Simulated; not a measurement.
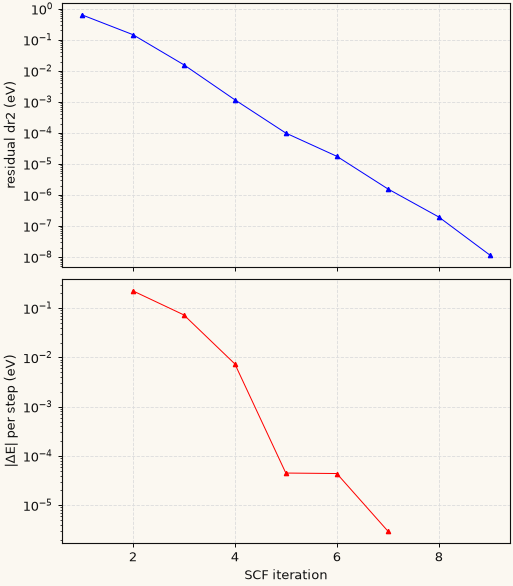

The plot shows the SCF iterations of a calculation: density residual dr2, step-to-step change of the Harris–Foulkes energy. Energy differences below 3 × 10⁻⁶ eV aren't drawn. The starting density is a sum of atomic densities corrected by a trained network.

SnS (4 atoms in the cell, total charge +0.5), run with an electronic-structure code.

```
crystal:
  lattice:
    - [2.0586619093, -5.9158140304, 0.0]
    - [2.0586619093, 5.9158140304, 0.0]
    - [0.0, 0.0, 4.1205446118]
  atoms:
    - { symbol: Sn, position: [0.871439822, 0.128560178, 0.75] }
    - { symbol: Sn, position: [0.128560178, 0.871439822, 0.25] }
    - { symbol: S, position: [0.651698901, 0.348301099, 0.75] }
    - { symbol: S, position: [0.348301099, 0.651698901, 0.25] }
basis:
  ecutwfc: 420
kpoints:
  mp_grid: { grid: [10, 10, 10] }
hamiltonian:
  xc: pbe
scf:
  occupations: { method: gaussian, width: 0.02 }
  max_iter: 100
output:
  forces: true
  eigenvalues: true
  stress: true
total_charge: 0.5
```

Launched with:
```bash
dft run input.yaml --threads 1 --pin off --max-ram 2560MiB --backend cpu --events-out ev --progress --plain --runs-dir out
```

> Was self-consistency reached?

The run converged; it took 9 iterations. The residual falls at every step.

> What is the residual at the start and at the end?

It starts near 0.6 and ends near 10⁻⁸ eV.

> Is anything amiss with this input?

The input holds a fault (a charge that the system can't hold). The SCF closed all the same, which doesn't make the results meaningful for the real system.

The run behind this (4 atoms in its input) took 33 s of wall time on one thread of Arm Neoverse V2, with a peak memory of 0.59 GiB. The host was shared, and the program was a development build.
